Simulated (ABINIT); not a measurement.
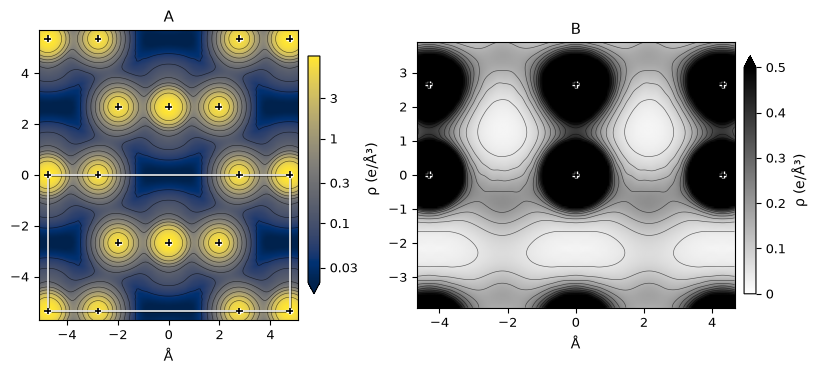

The valence pseudo-density of 2 systems, each on a plane through atoms (crosses mark nuclei in the plane).

All numbers below come from Kohn-Sham DFT of a periodic cell, PBEsol, JTH PAW PBE v2.0 (ABINIT 10.8.3).

System 1: InAs, the (100) plane of the conventional cell. Space group P6₃mc; a structure from a database of computed crystals, not necessarily the ambient phase.

```
CELL_PARAMETERS angstrom
4.31140 0.00000 0.00000
-2.15570 3.73378 0.00000
0.00000 0.00000 7.08879
ATOMIC_POSITIONS crystal
In 0.33333 0.66667 0.00059
In 0.66667 0.33333 0.50059
As 0.33333 0.66667 0.37491
As 0.66667 0.33333 0.87491
```

System 2: TiO₂, the (110) plane of the conventional cell. Space group I4₁/amd.

```
Ti O
1.0
     3.78420    0.00000    0.00000
     0.00000    3.78420    0.00000
     0.00000    0.00000    9.51460
Ti O
4 8
Direct
  0.00000 0.50000 0.25000
  0.50000 0.00000 0.75000
  0.00000 0.00000 0.00000
  0.50000 0.50000 0.50000
  0.00000 0.00000 0.79190
  0.50000 0.50000 0.29190
  0.00000 0.50000 0.04190
  0.50000 0.00000 0.54190
  0.00000 0.50000 0.45810
  0.50000 0.00000 0.95810
  0.00000 0.00000 0.20810
  0.50000 0.50000 0.70810
```

> Match each panel to its system.

Panel A is system 2, TiO₂: the plane holds Ti and O. Ti–O (1.98 Å): ρ is about 0.69 e/Å³ halfway. Panel B is system 1, InAs: the plane holds In and As. In–As (2.65 Å): ρ is about 0.39 e/Å³ halfway.

Of two timed runs behind this (PBEsol single point; inputs of 4 to 6 atoms), the shorter needed 37 s of wall time and the longer 86 s, on one thread of Arm Neoverse V1 or Arm Neoverse V2. Launch command: `abinit run.abi > log 2>&1`. The hosts were shared, so the times are rough.
